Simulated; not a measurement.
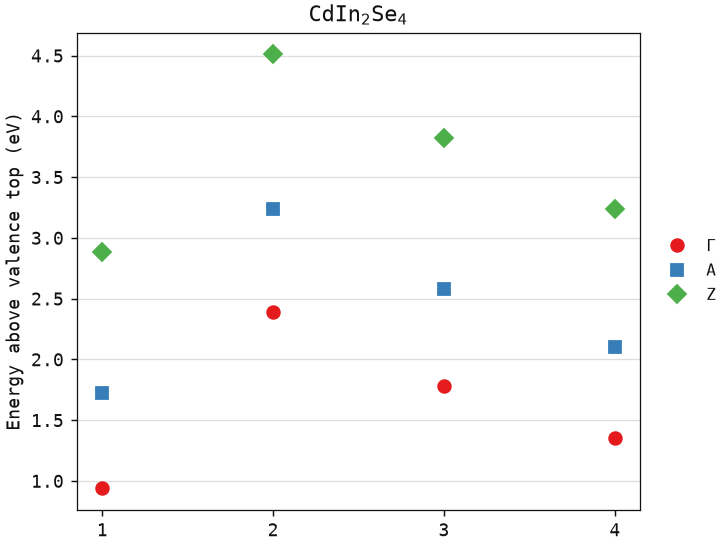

Lowest conduction level at each named k point, counted from the valence-band top at Γ, by several methods on one cell of CdIn2Se4, space group P-42m (No. 111), 7 atoms in the cell, relaxed with r2SCAN; a = 5.835 Å, c = 6.030 Å (tetragonal axes). All runs are without spin-orbit coupling and carry no moments.

**Which column is which method? They are r2SCAN, HSE06, PBE and PBE0.**

1 is PBE; 2 is PBE0; 3 is HSE06; 4 is r2SCAN.

| method | program | Γ (eV) | A (eV) | Z (eV) |
| --- | --- | --- | --- | --- |
| PBE | unnamed code | 0.94 | 1.72 | 2.88 |
| r2SCAN | unnamed code | 1.35 | 2.10 | 3.24 |
| HSE06 | unnamed code | 1.78 | 2.58 | 3.82 |
| PBE0 | unnamed code | 2.39 | 3.24 | 4.51 |

**Does HSE06 shift these levels rigidly from PBE?**

The shifts are +0.84 eV at Γ, +0.86 eV at A and +0.94 eV at Z, and at points that aren't plotted +0.96 eV (X), +0.99 eV (R) and +0.98 eV (M): over the named points that both runs hold, a spread of 0.15 eV on a mean of 0.93 eV, so one shift describes them only roughly.

Settings. PBE: built-in PAW set, 4×4×4 k mesh, 420 eV cutoff, Fermi-Dirac smearing of 0.02 eV. r2SCAN: built-in PAW set, 4×4×4 k mesh, 500 eV cutoff, fixed occupations. HSE06: built-in PAW set, 4×4×4 k mesh, 420 eV cutoff, fixed occupations. PBE0: built-in PAW set, 4×4×4 k mesh, 420 eV cutoff, fixed occupations.

Spin-orbit coupling is left out, which matters for In and Se. The cell comes from a database of computed structures, and whether it is the stable form of this composition wasn't checked. r2SCAN, HSE06 and PBE0: the PAW data sets were made with another functional. LDA, GGA and most meta-GGA functionals understate gaps.

Wall time of the runs with 7 atoms in the input: r2SCAN single point, 16 s; PBE band structure, 22 s; PBE0 single point, 5.4 min; HSE06 single point, 5.4 min. They ran on 4 threads of Arm Neoverse V1. Launch command: `dft run input.yaml --threads 4 --pin off --max-ram 5529MiB --backend cpu --events-out ev --progress --plain --runs-dir out`. The times give a sense of scale, and aren't a controlled comparison. The hosts were shared, and the program was a development build.
